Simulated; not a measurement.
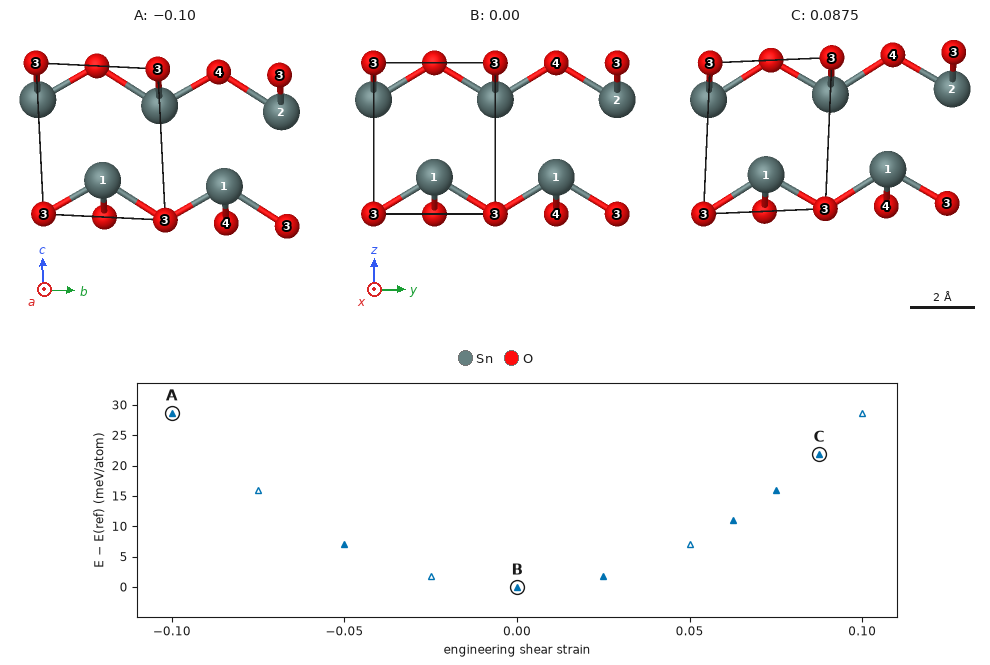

Crystalline SnO (P4/nmm): the cell is strained in shear in the yz plane, with the atoms kept at their fractional coordinates. x, y and z are the Cartesian axes of the input. The lettered frames are marked on the plot. Hollow markers are points alike by symmetry, not computed again. Style: ball-and-stick. Shown: the cell of the calculation, repeated 1 × 2 × 1 with one cell outlined, along the a axis.

These are results of DFT PBE+D3(BJ), scalar-relativistic, plane waves, PAW, not measurements. Set-up: plane-wave cutoff 420 eV; k-point mesh 12 × 12 × 10; occupations gaussian; smearing width 0.15 eV; no spin polarisation. Energies (free energies at the smearing named) are counted from the relaxed crystal.

Q: Describe the profile.

A: The lowest computed point lies at the strain 0.00 (0.0 meV/atom). At the ends of the scan the energy is 28.7 meV/atom (−0.10) and 28.7 meV/atom (0.10). The distortion takes the space group from P4/nmm to P2_1/m. At the strain −0.10 the cell of the drawing goes b 3.837 → 3.842 Å, c 4.762 → 4.768 Å, α 90.0° → 95.7°.

Time and hardware: 7 of the runs behind this (PBE+D3(BJ) single point; inputs of 4 atoms) took 10 to 32 s of wall time each (median 30 s), on 1 to 2 threads of various Arm Neoverse and Intel Xeon processors. The hosts were shared, and the program was a development build.
